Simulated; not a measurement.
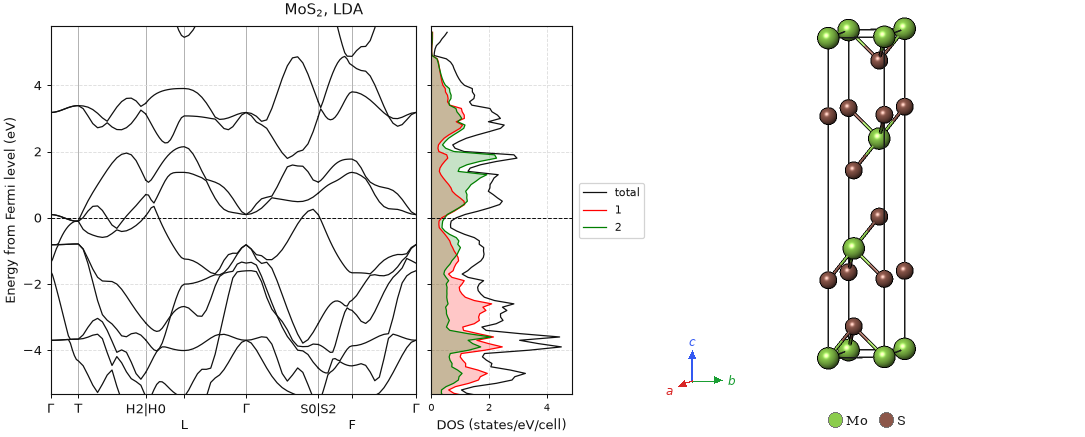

Band structure and density of states, beside the structure. Energies are counted from the Fermi level. The partial curves are projected on Löwdin-orthogonalised atomic shells.

Calculation on MoS$_{2}$, space group R-3m, 3 atoms in the cell.

DFT LDA, scalar-relativistic, plane waves, PAW, no spin polarisation, 18×18×18 k mesh, 420 eV cutoff.

**Assign each number in the legend. The candidates: Mo 4d, S 3p.**

1 is S 3p; 2 is Mo 4d.

**Metal, semiconductor or insulator?**

A metal: bands cross the Fermi level along this path.

The atoms aren't at rest in this cell (largest force 0.3 eV/Å), so the relaxed material can differ.

Run time: the LDA single point behind this (3 atoms in its input) needed 2.7 min of wall time on one thread of AMD EPYC (Zen 3), with a peak memory of 1.2 GiB. The host was shared, so the time is rough. The program was a development build.
